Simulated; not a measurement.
The coordinates of a crystal:

```
Ge Sb Te
1.0
     4.20696    0.00000    0.00000
    -2.10348    3.64333    0.00000
     0.00000    0.00000   29.61439
Ge Sb Te
3 3 9
Direct
  0.33333 0.66667 0.26449
  0.00000 0.00000 0.59782
  0.66667 0.33333 0.93116
  0.33333 0.66667 0.06437
  0.00000 0.00000 0.39770
  0.66667 0.33333 0.73103
  0.66667 0.33333 0.33169
  0.66667 0.33333 0.12591
  0.00000 0.00000 0.21354
  0.33333 0.66667 0.66503
  0.33333 0.66667 0.45924
  0.66667 0.33333 0.54688
  0.00000 0.00000 0.99836
  0.00000 0.00000 0.79258
  0.33333 0.66667 0.88021
```

Work out the structure from the coordinates.

Chemical formula GeSbTe3. Space group R3m (No. 160), lattice rhombohedral (trigonal R). It has 15 atoms to the cell (3 Ge, 3 Sb, 9 Te). Each Ge has six Te in a distorted octahedral arrangement at 2.86 to 3.14 Å. Sb is coordinated by six Te in an octahedral arrangement at 3.04 to 3.12 Å. Te takes three kinds of site: 3a with three Ge and three Sb in a distorted octahedral arrangement (3.14 Å to Ge, 3.12 Å to Sb); 3a with three Sb in a trigonal pyramidal arrangement at 3.04 Å; 3a with three Ge in a trigonal pyramidal arrangement at 2.86 Å. The contacts within bonding distance build GeSbTe3 layers parallel to (001).

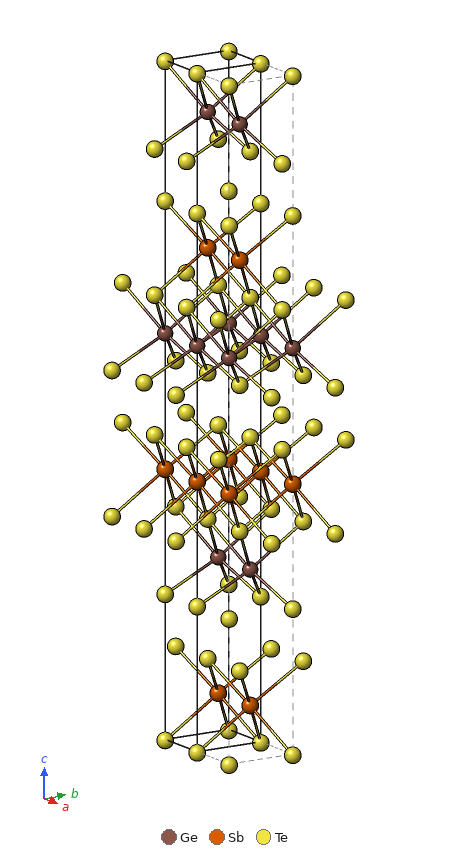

Drawn in the ball-and-stick manner and seen slightly off an axis. The solid frame is a single conventional unit cell within a 2×1×1 block. Some neighbours outside the box are added.

The initial geometry was a structure listed in the Materials Project. Earlier steps of the study may have refined or changed the cell and positions. It went into a calculation with the program.

A run of the PBEsol single point behind this (5 atoms in its input) took 6 s of wall time on one thread of AMD EPYC 9R45 (Zen 5), with a peak memory of 0.54 GiB. Command: `dft run input.yaml --threads 1 --pin off --max-ram 2560MiB --backend cpu --events-out ev --progress --plain --runs-dir out`. The host was shared with other jobs. The program was a development build.
